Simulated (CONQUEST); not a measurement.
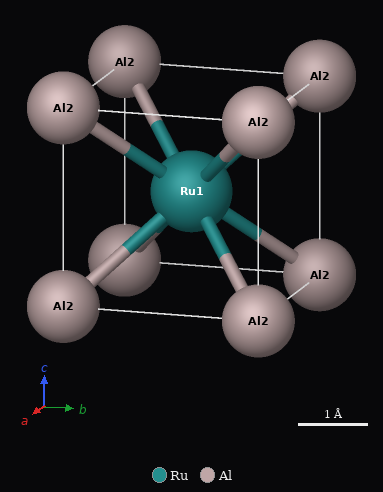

*The input geometry (ball-and-stick view of the cell of the calculation, seen slightly off an axis; atoms are numbered from 1 in the order of the input).*

Near neighbours in the crystal (not all of them lie inside the picture): Ru has 8 Al at 2.59 Å; Al has 8 Ru at 2.59 Å.

## AlRu: single-point calculation

System: AlRu (Pm-3m, 2 atoms in the cell).
Method: Kohn-Sham DFT of a periodic cell, revPBE, PseudoDojo NC PBE, no spin polarisation (CONQUEST 1.3).

The structure derives from an entry of the Crystallography Open Database.

### Output
```
Simulation cell dimensions:     5.6533 a0 x     5.6533 a0 x     5.6533 a0

      Atomic coordinates (a0)
         Atom         X         Y         Z  Species
            1    2.8267    2.8267    2.8267        1
            2    0.0000    0.0000    0.0000        2

         Monkhorst-Pack mesh:   7 x   7 x   7 gamma-centred
        This calculation includes non-local pseudopotentials,
         with a maximum core radius of      8.23709393

    Job title: AlRu
    Job to be run: static calculation

    Ground state search:
      Support functions represented with PAO basis
      Multi-site SFs used with local filter diagonalisation
      Non-spin-polarised electrons
      Solving for the K matrix using diagonalisation
      Using Fermi-Dirac smearing

    Integration grid size:     24 x   24 x   24

    Integration grid spacing:  0.236 a0 x 0.236 a0 x 0.236 a0

    Number of species:  2
    --------------------------------------------------------
    |   #  mass (au)  Charge (e)  SF Rad (a0)  NSF  Label  |
    --------------------------------------------------------
    |   1    101.070      16.000       15.927   10  Ru     |
    |   2     26.980       3.000       16.237    4  Al     |
    --------------------------------------------------------

          PAOs are contracted to multi-site support functions
          SCF tolerance:                 0.00000100
          SCF iterations:               100

    The functional used will be GGA revPBE98

           radial cut-off to be used is taken to be max PAO cut-off radius for this species:    7.927485

           greatest ang. mom. for making density from PAOs:  2

           radial cut-off to be used is taken to be max PAO cut-off radius for this species:    8.237094

           greatest ang. mom. for making density from PAOs:  2
    Minimum blocs/proc is      216. Maximum blocs/proc is      216
    set_atom_dens: In set_atomic_density, electrons :      19.000000000000
 matrix_size & matrix_size_padH =           14          14
    Init_SFcoeff: Time for making initial multi-site SF coeffficients:          86.59869000 ms

    Screened ion int: energy:     -80.389308038987 Ha

    new_SC_potl: Starting.  Tolerance:  0.10000E-05

    PulayMixSC: Starting Pulay mixing, A_up =  0.500 A_dn =  0.500
    PulayMixSC: Spin non-polarised calculation.
    Init_SFcoeff: Time for making initial multi-site SF coeffficients:          87.92243500 ms
          Harris-Foulkes Energy            :      -103.458102454577414 Ha
          GroundState Energy (E-(1/2)TS)   :      -103.458152604241448 Ha
          Free Energy (E-TS)               :      -103.458202753905468 Ha
          DFT Total Energy                 :      -103.401240673362182 Ha
          Total number of electrons        :        18.999999999999876
    PulayMixSC: Pulay iteration     1 residual:              0.62236E-02
    Init_SFcoeff: Time for making initial multi-site SF coeffficients:          87.32445000 ms
          Harris-Foulkes Energy            :      -103.447172522912140 Ha
          GroundState Energy (E-(1/2)TS)   :      -103.447247358042517 Ha
          Free Energy (E-TS)               :      -103.447322193172894 Ha
          DFT Total Energy                 :      -103.406078477273951 Ha
          Total number of electrons        :        19.000020918089412
    PulayMixSC: Pulay iteration     2 residual:              0.43903E-02
    Init_SFcoeff: Time for making initial multi-site SF coeffficients:          86.90727800 ms
          Harris-Foulkes Energy            :      -103.438679513636515 Ha
          GroundState Energy (E-(1/2)TS)   :      -103.438790867551546 Ha
          Free Energy (E-TS)               :      -103.438902221466563 Ha
          DFT Total Energy                 :      -103.438001384234269 Ha
          Total number of electrons        :        19.000029270995430
    PulayMixSC: Pulay iteration     3 residual:              0.12485E-02
    Init_SFcoeff: Time for making initial multi-site SF coeffficients:          87.10091300 ms
          Harris-Foulkes Energy            :      -103.438130031317201 Ha
          GroundState Energy (E-(1/2)TS)   :      -103.438240058297438 Ha
          Free Energy (E-TS)               :      -103.438350085277662 Ha
          DFT Total Energy                 :      -103.438122251078354 Ha
          Total number of electrons        :        19.000044510602915
    PulayMixSC: Pulay iteration     4 residual:              0.63955E-04
    Init_SFcoeff: Time for making initial multi-site SF coeffficients:          87.11863300 ms
          Harris-Foulkes Energy            :      -103.438054501421064 Ha
          GroundState Energy (E-(1/2)TS)   :      -103.438163853962905 Ha
          Free Energy (E-TS)               :      -103.438273206504746 Ha
          DFT Total Energy                 :      -103.438048162945165 Ha
          Total number of electrons        :        19.000045622101261
    PulayMixSC: Pulay iteration     5 residual:              0.56761E-04
    Init_SFcoeff: Time for making initial multi-site SF coeffficients:          87.96341600 ms
          Harris-Foulkes Energy            :      -103.438084766711768 Ha
          GroundState Energy (E-(1/2)TS)   :      -103.438194444040249 Ha
          Free Energy (E-TS)               :      -103.438304121368745 Ha
          DFT Total Energy                 :      -103.438084699333700 Ha
          Total number of electrons        :        19.000044288692489
    PulayMixSC: Pulay iteration     6 residual:              0.54070E-05
    Init_SFcoeff: Time for making initial multi-site SF coeffficients:          88.91364000 ms
          Harris-Foulkes Energy            :      -103.438088643725408 Ha
          GroundState Energy (E-(1/2)TS)   :      -103.438198355253078 Ha
          Free Energy (E-TS)               :      -103.438308066780749 Ha
          DFT Total Energy                 :      -103.438088643634785 Ha
          Total number of electrons        :        19.000044312429576
    PulayMixSC: Pulay iteration     7 residual:              0.44765E-06
    PulayMixSC: Reached SCF tolerance of  0.44765E-06 after      7 iterations
      | Number of electrons      =        19.000044
      |* band energy as 2Tr[K.H] =       -20.712719359664195 Ha
      |  screened ion-ion energy =       -80.389308038987281 Ha
      |  Ha correction           =         0.693135569288670 Ha
      |  XC correction           =        -3.029195960320602 Ha
      | GS Energy as E-(1/2)TS   =      -103.438198355253078 Ha
      | Free Energy as E-TS      =      -103.438308066780749 Ha
      |* Harris-Foulkes energy   =      -103.438088643725408 Ha
      |* DFT total energy        =      -103.438088643634785 Ha
      |  estimated accuracy      =        -0.000000000090623 Ha

    force: Forces on atoms (Ha/a0)
    force:  Atom   X              Y              Z
    force:     1   0.0000000000  -0.0000000000  -0.0000000000
    force:     2  -0.0000000000   0.0000000000  -0.0000000000

    force: Maximum force :        0.00000000(Ha/a0) on atom         1 in z direction
    force: Force Residual:        0.00000000 Ha/a0
    force: Total stress:         -7.09946068     0.00000000     0.00000000 GPa
                             0.00000000    -7.09946068     0.00000000
                             0.00000000     0.00000000    -7.09946068
    force: Average pressure:      7.09946068 GPa

    force: Finished force
    get_E_and_F: Change in energy during last step of electronic optimisation: -0.38770E-05

    BIBLIOGRAPHY: Please consider citing the following references in the conquest.bib file

    CONQUEST:         Bowler2002pt, Miyazaki2004, Nakata2020
    Basis:            Bowler2019, Nakata2014, Nakata2015
    DM:               Bowler:2006xr
    Pseudopotentials: Hamann2013, Bowler2019
    XC functional:    Zhang1998

    Warnings written to file Conquest_warnings; please check
```

### File coords.dat
```
    5.6533046744     0.0000000000     0.0000000000
    0.0000000000     5.6533046744     0.0000000000
    0.0000000000     0.0000000000     5.6533046744
2
  0.5000000000   0.5000000000   0.5000000000 1 T T T
  0.0000000000   0.0000000000   0.0000000000 2 T T T
```

The run was set up as follows.

### Input file
```
IO.Title AlRu
IO.Coordinates coords.dat
IO.FractionalAtomicCoords T
IO.Iprint 2
IO.Iprint_init 1
General.NumberOfSpecies 2
General.PseudopotentialType hamann
General.FunctionalType 102
General.DifferentFunctional T
AtomMove.TypeOfRun static
AtomMove.FullStress T
Grid.GridCutoff 80
DM.SolutionMethod diagon
Diag.MPMesh T
Diag.GammaCentred T
Diag.MPMeshX 7
Diag.MPMeshY 7
Diag.MPMeshZ 7
Diag.kT 0.00099223
minE.SCTolerance 1e-6
Basis.MultisiteSF T
Multisite.LFD T
Multisite.Smear T
SC.MaxIters 100
IO.AtomChargeOutput T
%block ChemicalSpeciesLabel
1 101.070 Ru
2 26.980 Al
%endblock
%block Ru
Atom.NumberOfSupports 10
Atom.MultisiteRange 8
Atom.LFDRange 8
%endblock
%block Al
Atom.NumberOfSupports 4
Atom.MultisiteRange 8
Atom.LFDRange 8
%endblock
```

Command:
```bash
Conquest
```

### Key numbers

- outcome: converged
- space group (tolerance 0.01 Å): Pm-3m (221)
- electrons treated: 19
- free energy: −2814.6998 eV
- Fermi energy: −7.187 eV
- gap on the k-point mesh: none (metallic)
- pressure: 7.10 GPa
- largest force (length of the vector): under 0.001 eV/Å
- hardware: 1 thread of AMD EPYC (Zen 5), 16 GiB of memory available, shared host
- wall time: 36 s
- peak memory: 0.35 GiB

Further notes kept with the run: read_and_write: Functional in input file differs to pseudopotential but proceeding: 102 101. Points of doubt noted for this run: potential of other functional. The cell is under a pressure of 7.1 GPa at this level, so it is not at its volume of zero pressure.
